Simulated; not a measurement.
## Field-gradient calculation of LaPO₄ (part 2 of 2)

Continued. System: LaPO₄ (24 atoms in the cell). Method: DFT, PBE, plane waves, PAW, spin-polarised; cutoff 420 eV, 5×4×4 k-mesh, Fermi–Dirac smearing of 0.02 eV, collinear spins. The structure derives from a Materials Project entry. Some settings of this run were made unusual or wrong on purpose.

Geometry of the input (Å; fractional positions):
```
6.5050  0.0000  0.0000
0.0000  7.0780  0.0000
-4.9260  0.0000  6.6589
La 0.8184  0.3405  0.2177
La 0.1816  0.8405  0.2823
La 0.1816  0.6595  0.7823
La 0.8184  0.1595  0.7177
P  0.3079  0.3365  0.1955
P  0.6921  0.8365  0.3045
P  0.6921  0.6635  0.8045
P  0.3079  0.1635  0.6955
O  0.3291  0.3927  0.0264
O  0.6709  0.8927  0.4736
O  0.6709  0.6073  0.9736
O  0.3291  0.1073  0.5264
O  0.1175  0.1694  0.1195
O  0.8825  0.6694  0.3805
O  0.8825  0.8306  0.8805
O  0.1175  0.3306  0.6195
O  0.5813  0.2147  0.8713
O  0.4187  0.7147  0.6287
O  0.4187  0.7853  0.1287
O  0.5813  0.2853  0.3713
O  0.1960  0.0072  0.7505
O  0.8040  0.5072  0.7495
O  0.8040  0.9928  0.2495
O  0.1960  0.4928  0.2505
```

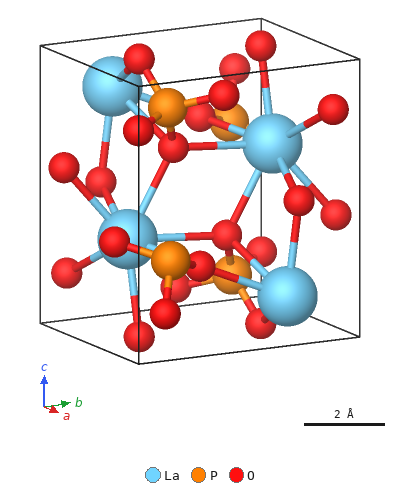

Fig. 1: The input geometry (ball-and-stick view of the reduced cell, seen slightly off an axis).

**Output, continued**
```
--- PAW observables at the nuclei: V_zz in 10²¹ V/m², potentials from the cell's mean, atoms counted from 1 ---
  atom   1  La V_zz =    +9.515545   η = 0.6922   by run symmetry: allowed   C_q = +47.3975 MHz
            electrostatic potential = -9874.120702 V   contact ρ = 2247070.577426 e/Å³   contact ρ_s (e/Å³): all electrons +0.000006, valence +0.000006
  atom   2  La V_zz =    +9.515545   η = 0.6922   by run symmetry: allowed   C_q = +47.3975 MHz
            electrostatic potential = -9874.120702 V   contact ρ = 2247070.577426 e/Å³   contact ρ_s (e/Å³): all electrons +0.000006, valence +0.000006
  atom   3  La V_zz =    +9.515545   η = 0.6922   by run symmetry: allowed   C_q = +47.3975 MHz
            electrostatic potential = -9874.120702 V   contact ρ = 2247070.577426 e/Å³   contact ρ_s (e/Å³): all electrons +0.000006, valence +0.000006
  atom   4  La V_zz =    +9.515545   η = 0.6922   by run symmetry: allowed   C_q = +47.3975 MHz
            electrostatic potential = -9874.120702 V   contact ρ = 2247070.577426 e/Å³   contact ρ_s (e/Å³): all electrons +0.000006, valence +0.000006
  atom   5  P  V_zz =    -0.864560   η = 0.6296   by run symmetry: allowed
            electrostatic potential = -1493.922759 V   contact ρ = 16007.774974 e/Å³   contact ρ_s (e/Å³): all electrons -0.000005, valence -0.000004
  atom   6  P  V_zz =    -0.864560   η = 0.6296   by run symmetry: allowed
            electrostatic potential = -1493.922759 V   contact ρ = 16007.774974 e/Å³   contact ρ_s (e/Å³): all electrons -0.000005, valence -0.000004
  atom   7  P  V_zz =    -0.864560   η = 0.6296   by run symmetry: allowed
            electrostatic potential = -1493.922759 V   contact ρ = 16007.774974 e/Å³   contact ρ_s (e/Å³): all electrons -0.000005, valence -0.000004
  atom   8  P  V_zz =    -0.864560   η = 0.6296   by run symmetry: allowed
            electrostatic potential = -1493.922759 V   contact ρ = 16007.774974 e/Å³   contact ρ_s (e/Å³): all electrons -0.000005, valence -0.000004
  atom   9  O  V_zz =    +7.385905   η = 0.1833   by run symmetry: allowed   C_q = -4.5683 MHz
            electrostatic potential = -625.266008 V   contact ρ = 2156.484575 e/Å³   contact ρ_s (e/Å³): all electrons +0.000003, valence +0.000003
  atom  10  O  V_zz =    +7.385905   η = 0.1833   by run symmetry: allowed   C_q = -4.5683 MHz
            electrostatic potential = -625.266008 V   contact ρ = 2156.484575 e/Å³   contact ρ_s (e/Å³): all electrons +0.000003, valence +0.000003
  atom  11  O  V_zz =    +7.385905   η = 0.1833   by run symmetry: allowed   C_q = -4.5683 MHz
            electrostatic potential = -625.266008 V   contact ρ = 2156.484575 e/Å³   contact ρ_s (e/Å³): all electrons +0.000003, valence +0.000003
  atom  12  O  V_zz =    +7.385905   η = 0.1833   by run symmetry: allowed   C_q = -4.5683 MHz
            electrostatic potential = -625.266008 V   contact ρ = 2156.484575 e/Å³   contact ρ_s (e/Å³): all electrons +0.000003, valence +0.000003
  atom  13  O  V_zz =    +7.320224   η = 0.1308   by run symmetry: allowed   C_q = -4.5277 MHz
            electrostatic potential = -625.098468 V   contact ρ = 2156.484888 e/Å³   contact ρ_s (e/Å³): all electrons +0.000003, valence +0.000003
  atom  14  O  V_zz =    +7.320224   η = 0.1308   by run symmetry: allowed   C_q = -4.5277 MHz
            electrostatic potential = -625.098468 V   contact ρ = 2156.484888 e/Å³   contact ρ_s (e/Å³): all electrons +0.000003, valence +0.000003
  atom  15  O  V_zz =    +7.320224   η = 0.1308   by run symmetry: allowed   C_q = -4.5277 MHz
            electrostatic potential = -625.098468 V   contact ρ = 2156.484888 e/Å³   contact ρ_s (e/Å³): all electrons +0.000003, valence +0.000003
  atom  16  O  V_zz =    +7.320224   η = 0.1308   by run symmetry: allowed   C_q = -4.5277 MHz
            electrostatic potential = -625.098468 V   contact ρ = 2156.484888 e/Å³   contact ρ_s (e/Å³): all electrons +0.000003, valence +0.000003
  atom  17  O  V_zz =    +7.741505   η = 0.2846   by run symmetry: allowed   C_q = -4.7883 MHz
            electrostatic potential = -625.340241 V   contact ρ = 2156.378697 e/Å³   contact ρ_s (e/Å³): all electrons +0.000003, valence +0.000003
  atom  18  O  V_zz =    +7.741505   η = 0.2846   by run symmetry: allowed   C_q = -4.7883 MHz
            electrostatic potential = -625.340241 V   contact ρ = 2156.378697 e/Å³   contact ρ_s (e/Å³): all electrons +0.000003, valence +0.000003
  atom  19  O  V_zz =    +7.741505   η = 0.2846   by run symmetry: allowed   C_q = -4.7883 MHz
            electrostatic potential = -625.340241 V   contact ρ = 2156.378697 e/Å³   contact ρ_s (e/Å³): all electrons +0.000003, valence +0.000003
  atom  20  O  V_zz =    +7.741505   η = 0.2846   by run symmetry: allowed   C_q = -4.7883 MHz
            electrostatic potential = -625.340241 V   contact ρ = 2156.378697 e/Å³   contact ρ_s (e/Å³): all electrons +0.000003, valence +0.000003
  atom  21  O  V_zz =    +7.957848   η = 0.2543   by run symmetry: allowed   C_q = -4.9221 MHz
            electrostatic potential = -625.225490 V   contact ρ = 2156.311053 e/Å³   contact ρ_s (e/Å³): all electrons +0.000003, valence +0.000003
  atom  22  O  V_zz =    +7.957848   η = 0.2543   by run symmetry: allowed   C_q = -4.9221 MHz
            electrostatic potential = -625.225490 V   contact ρ = 2156.311053 e/Å³   contact ρ_s (e/Å³): all electrons +0.000003, valence +0.000003
  atom  23  O  V_zz =    +7.957848   η = 0.2543   by run symmetry: allowed   C_q = -4.9221 MHz
            electrostatic potential = -625.225490 V   contact ρ = 2156.311053 e/Å³   contact ρ_s (e/Å³): all electrons +0.000003, valence +0.000003
  atom  24  O  V_zz =    +7.957848   η = 0.2543   by run symmetry: allowed   C_q = -4.9221 MHz
            electrostatic potential = -625.225490 V   contact ρ = 2156.311053 e/Å³   contact ρ_s (e/Å³): all electrons +0.000003, valence +0.000003
--- Band table (eV; the first three rows and the last of 66) ---
  k-point 0 ↑: bands = ["-22.4491", "-22.3952", "-22.3835", "-22.3829", "-12.7193", "-12.5890", "-12.5861", "-12.5707", "-10.6028", "-10.5747", "-10.5624", "-10.4779", "-10.3259", "-10.2870", "-10.1119", "-10.0762", "-10.0654", "-9.8889", "-9.8653", "-9.8217", "-6.1457", "-6.0734", "-6.0508", "-5.9529", "-5.9499", "-5.9435", "-5.9136", "-5.8336", "-5.7761", "-5.7731", "-5.6059", "-5.5418", "0.0199", "0.5588", "0.6240", "0.7419", "2.1572", "2.2617", "2.3102", "2.4852", "2.7557", "2.7571", "2.7683", "2.7823", "2.9363", "3.0955", "3.1301", "3.4686", "4.2995", "4.3672", "4.4888", "4.4972", "4.5436", "4.7098", "4.8748", "5.0922", "5.1697", "5.2298", "5.4211", "5.5070", "5.6550", "5.6760", "5.7282", "5.8714", "5.9967", "6.3157", "6.3311", "6.3710", "6.4756", "6.5184", "6.5457", "6.6630", "6.8328", "6.8914", "7.0134", "7.0442", "7.0774", "7.2145", "7.2178", "7.4276", "12.2447", "12.2689", "12.3049", "12.3289", "12.3347", "12.3535", "12.3594", "12.3641", "12.3700", "12.4008", "12.4070", "12.4273", "12.4340", "12.4408", "12.4514", "12.4828", "12.4865", "12.4866", "12.4980", "12.5069", "12.5073", "12.5267", "12.5338", "12.5447", "12.5683", "12.5771", "12.5866", "12.6061"]
  k-point 1 ↑: bands = ["-22.4413", "-22.4035", "-22.3829", "-22.3828", "-12.7239", "-12.6459", "-12.5853", "-12.5623", "-10.5575", "-10.5495", "-10.5253", "-10.4632", "-10.3941", "-10.2680", "-10.1957", "-10.0434", "-9.9924", "-9.9559", "-9.8282", "-9.7454", "-6.1706", "-6.1616", "-6.0668", "-5.9953", "-5.9604", "-5.9200", "-5.8643", "-5.8234", "-5.8095", "-5.7484", "-5.6623", "-5.5525", "0.1842", "0.5875", "0.6535", "0.7166", "2.1583", "2.3120", "2.3493", "2.5154", "2.6328", "2.6380", "2.7015", "2.7368", "2.8999", "3.2039", "3.2218", "3.3474", "4.3101", "4.3478", "4.5361", "4.5400", "4.6827", "4.6959", "4.8667", "5.0786", "5.1088", "5.3229", "5.3916", "5.5386", "5.6098", "5.7289", "5.7308", "5.9140", "5.9451", "6.1056", "6.2765", "6.2829", "6.5043", "6.5266", "6.6231", "6.7421", "6.8358", "6.8760", "7.0272", "7.0380", "7.1039", "7.1528", "7.2872", "7.3769", "12.2479", "12.2684", "12.3165", "12.3213", "12.3384", "12.3494", "12.3596", "12.3769", "12.3793", "12.3960", "12.4028", "12.4049", "12.4290", "12.4385", "12.4672", "12.4736", "12.4780", "12.4980", "12.4998", "12.5013", "12.5169", "12.5266", "12.5540", "12.5690", "12.5698", "12.5794", "12.5991", "12.6000"]
  k-point 2 ↑: bands = ["-22.4225", "-22.4225", "-22.3826", "-22.3826", "-12.7077", "-12.7077", "-12.5765", "-12.5765", "-10.5327", "-10.5327", "-10.4650", "-10.4650", "-10.3727", "-10.3727", "-10.0930", "-10.0930", "-9.9830", "-9.9830", "-9.7429", "-9.7429", "-6.1739", "-6.1739", "-6.0423", "-6.0423", "-6.0162", "-6.0162", "-5.8333", "-5.8333", "-5.7897", "-5.7897", "-5.5991", "-5.5991", "0.5167", "0.5167", "0.6568", "0.6568", "2.3144", "2.3144", "2.3370", "2.3370", "2.6028", "2.6028", "2.6379", "2.6379", "3.0526", "3.0526", "3.3159", "3.3159", "4.3318", "4.3318", "4.5440", "4.5440", "4.7903", "4.7903", "5.0845", "5.0845", "5.2559", "5.2559", "5.3293", "5.3293", "5.5361", "5.5361", "5.7978", "5.7978", "6.0593", "6.0593", "6.1758", "6.1758", "6.6414", "6.6414", "6.7533", "6.7533", "6.9108", "6.9108", "6.9919", "6.9919", "7.0431", "7.0431", "7.3288", "7.3288", "12.2582", "12.2582", "12.3251", "12.3251", "12.3345", "12.3345", "12.3719", "12.3719", "12.3855", "12.3855", "12.4176", "12.4176", "12.4363", "12.4363", "12.4467", "12.4467", "12.4928", "12.4928", "12.5078", "12.5078", "12.5295", "12.5295", "12.5717", "12.5717", "12.5749", "12.5749", "12.6085", "12.6085"]
  k-point 32 ↓: bands = ["-22.4162", "-22.4162", "-22.3876", "-22.3876", "-12.8018", "-12.8018", "-12.6708", "-12.6708", "-10.4493", "-10.4493", "-10.3238", "-10.3238", "-10.2183", "-10.2183", "-9.9874", "-9.9874", "-9.9397", "-9.9397", "-9.8093", "-9.8093", "-6.1662", "-6.1662", "-6.1105", "-6.1105", "-6.0778", "-6.0778", "-5.9534", "-5.9534", "-5.9030", "-5.9030", "-5.7913", "-5.7913", "0.5653", "0.5653", "0.9211", "0.9211", "2.2816", "2.2816", "2.5912", "2.5912", "2.7525", "2.7525", "2.8936", "2.8936", "3.0473", "3.0473", "3.1904", "3.1904", "4.5948", "4.5948", "4.6485", "4.6485", "4.7619", "4.7619", "5.0311", "5.0311", "5.1014", "5.1014", "5.3401", "5.3401", "5.4631", "5.4631", "5.6507", "5.6507", "5.8542", "5.8542", "6.0627", "6.0627", "6.3328", "6.3328", "6.6247", "6.6247", "6.7658", "6.7658", "6.9717", "6.9717", "7.1443", "7.1443", "7.3668", "7.3668", "12.2596", "12.2596", "12.2878", "12.2878", "12.3417", "12.3417", "12.3788", "12.3788", "12.4001", "12.4001", "12.4117", "12.4117", "12.4364", "12.4364", "12.4654", "12.4654", "12.4775", "12.4775", "12.4943", "12.4943", "12.5022", "12.5022", "12.5403", "12.5403", "12.5618", "12.5618", "12.5676", "12.5676"]
--- Löwdin populations: 24 sites ---
  site symbol       q [e]    m [muB]
     0     La      9.8753    -0.0000
     1     La      9.8753    -0.0000
     2     La      9.8753    -0.0000
     3     La      9.8753    -0.0000
     4      P      2.8448    -0.0000
     5      P      2.8448    -0.0000
     6      P      2.8448    -0.0000
     7      P      2.8448    -0.0000
     8      O      6.7165     0.0000
     9      O      6.7165     0.0000
    10      O      6.7165     0.0000
    11      O      6.7165     0.0000
    12      O      6.7231     0.0000
    13      O      6.7231     0.0000
    14      O      6.7231     0.0000
    15      O      6.7231     0.0000
    16      O      6.7024     0.0000
    17      O      6.7024     0.0000
    18      O      6.7024     0.0000
    19      O      6.7024     0.0000
    20      O      6.7116     0.0000
    21      O      6.7116     0.0000
    22      O      6.7116     0.0000
    23      O      6.7116     0.0000
  spilling = 0.010657 (of n_electrons = 160.000000)
```

**File populations.tsv**
```
# site	symbol	l	j	q_up	q_dn
# orbitals = lowdin
# n_electrons = 160.000000
# spilling = 0.010657
# projection_atom_La: [Kr 4d10] 4f0 5s2 5p6 5d1 6s2
0	La	0_5S	-	0.978353	0.978353
0	La	0_6S	-	0.159134	0.159134
0	La	1_5P	-	2.985111	2.985111
0	La	2_5D	-	0.689276	0.689276
0	La	3_4F	-	0.125796	0.125796
1	La	0_5S	-	0.978353	0.978353
1	La	0_6S	-	0.159134	0.159134
1	La	1_5P	-	2.985111	2.985111
1	La	2_5D	-	0.689276	0.689276
1	La	3_4F	-	0.125796	0.125796
2	La	0_5S	-	0.978353	0.978353
2	La	0_6S	-	0.159134	0.159134
2	La	1_5P	-	2.985111	2.985111
2	La	2_5D	-	0.689276	0.689276
2	La	3_4F	-	0.125796	0.125796
3	La	0_5S	-	0.978353	0.978353
3	La	0_6S	-	0.159134	0.159134
3	La	1_5P	-	2.985111	2.985111
3	La	2_5D	-	0.689276	0.689276
3	La	3_4F	-	0.125796	0.125796
4	P	0_3S	-	0.389459	0.389459
4	P	1_3P	-	1.032957	1.032958
5	P	0_3S	-	0.389459	0.389459
5	P	1_3P	-	1.032957	1.032958
6	P	0_3S	-	0.389459	0.389459
6	P	1_3P	-	1.032957	1.032958
7	P	0_3S	-	0.389459	0.389459
7	P	1_3P	-	1.032957	1.032958
8	O	0_2S	-	0.842065	0.842065
8	O	1_2P	-	2.516198	2.516197
9	O	0_2S	-	0.842065	0.842065
9	O	1_2P	-	2.516198	2.516197
10	O	0_2S	-	0.842065	0.842065
10	O	1_2P	-	2.516198	2.516197
11	O	0_2S	-	0.842065	0.842065
11	O	1_2P	-	2.516198	2.516197
12	O	0_2S	-	0.845114	0.845114
12	O	1_2P	-	2.516437	2.516437
13	O	0_2S	-	0.845114	0.845114
13	O	1_2P	-	2.516437	2.516437
14	O	0_2S	-	0.845114	0.845114
14	O	1_2P	-	2.516437	2.516437
15	O	0_2S	-	0.845114	0.845114
15	O	1_2P	-	2.516437	2.516437
16	O	0_2S	-	0.837607	0.837607
16	O	1_2P	-	2.513577	2.513577
17	O	0_2S	-	0.837607	0.837607
17	O	1_2P	-	2.513577	2.513577
18	O	0_2S	-	0.837607	0.837607
18	O	1_2P	-	2.513577	2.513577
19	O	0_2S	-	0.837607	0.837607
19	O	1_2P	-	2.513577	2.513577
20	O	0_2S	-	0.838145	0.838145
20	O	1_2P	-	2.517639	2.517639
21	O	0_2S	-	0.838145	0.838145
21	O	1_2P	-	2.517639	2.517639
22	O	0_2S	-	0.838145	0.838145
22	O	1_2P	-	2.517639	2.517639
23	O	0_2S	-	0.838145	0.838145
23	O	1_2P	-	2.517639	2.517639
```

**What the run reported**

```csv
quantity,value
outcome,converged
space group (tolerance 0.01 Å),P2₁/c (14)
electrons treated,160
free energy,−37134.7655 eV
Fermi energy,9.847 eV
gap on the k-point mesh,4.70 eV
net moment of the cell,0.00 μB
integrated absolute moment,0.00 μB
pressure,5.54 GPa
field gradient V_zz (10²¹ V/m²),"La 9.52, La 9.52, La 9.52, La 9.52, P −0.86, P −0.86, P −0.86, P −0.86 (the first 8 of 24 sites)"
largest force (length of the vector),0.754 eV/Å
wall time,6.6 min
peak memory,1.8 GiB
```

**Notes**

The input was spoiled on purpose: a spin that needn't suit the system (`magnetization`). It hardly changed the energy here: the run converged to that of the sound run within 1 meV per atom. The program warns: the field gradients leave out spin–orbit coupling; starting moments were lost or changed.
